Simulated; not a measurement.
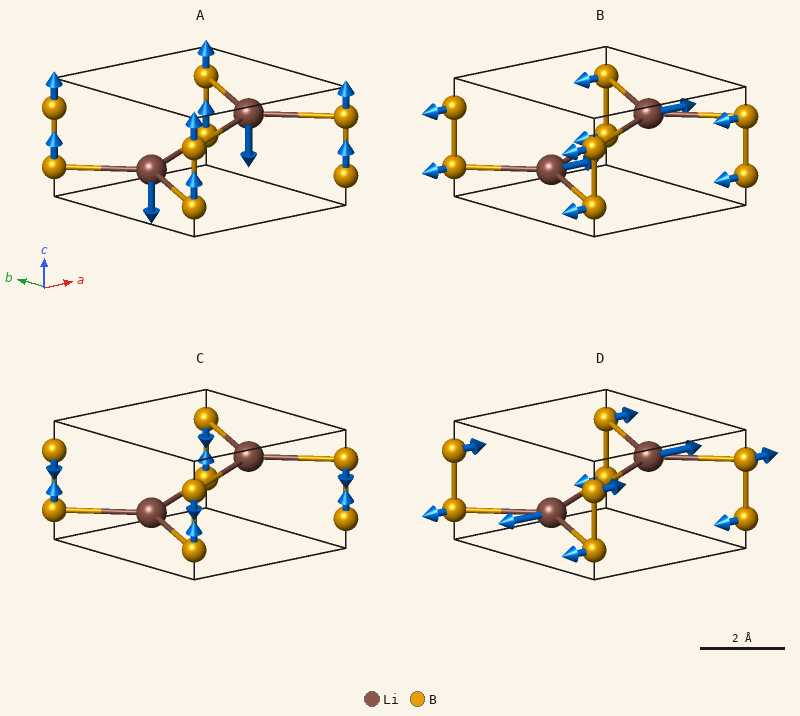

Four optical modes of crystalline LiB at 1.02 times its rest volume at the zone centre, in no order (one member of each degenerate set). The blue arrows give the relative displacements of the atoms. A ball-and-stick model of the cell of the calculation, seen from a free direction.

The calculation used DFT PBEsol, scalar-relativistic, plane waves, PAW. Settings: plane-wave cutoff 420 eV; k-point mesh 12 × 12 × 14; occupations fermi dirac; smearing width 0.15 eV; no spin polarisation.

The frequencies depend somewhat on the k-mesh and the smearing.

### Order them from the lowest to the highest frequency (imaginary ones first).

A (101i cm⁻¹), D (330 cm⁻¹), B (391 cm⁻¹), C (1393 cm⁻¹). A, A₂u: The Li sublattice moves against the B sublattice, along c; the B–Li, B–B bond lengths don't change to first order, so for these it is a bending, tilting or sliding motion; the kinetic energy is shared as Li 61 %, B 39 %. D, E₂g: All motion is along a; atoms of one kind move against one another, with no net shift of any sublattice; the kinetic energy is shared as Li 68 %, B 32 %. B, E₁u: The Li sublattice moves against the B sublattice, along a; the kinetic energy is shared as Li 61 %, B 39 %. C, B₁g: The Li atoms hardly move; all motion is along c; atoms of one kind move against one another, with no net shift of their sublattice; it stretches short B–B bonds (1.56 Å). The crystal is metallic in this run.

Timing: the PBEsol phonon run behind this took 37 s of wall time on one thread of Intel Xeon Platinum 8488C (Sapphire Rapids), with a peak memory of 0.87 GiB. The command was `dft run input.yaml --threads 1 --pin off --max-ram 3072MiB --backend cpu --events-out ev --progress --plain --runs-dir out`. The host was shared, and the program was a development build.
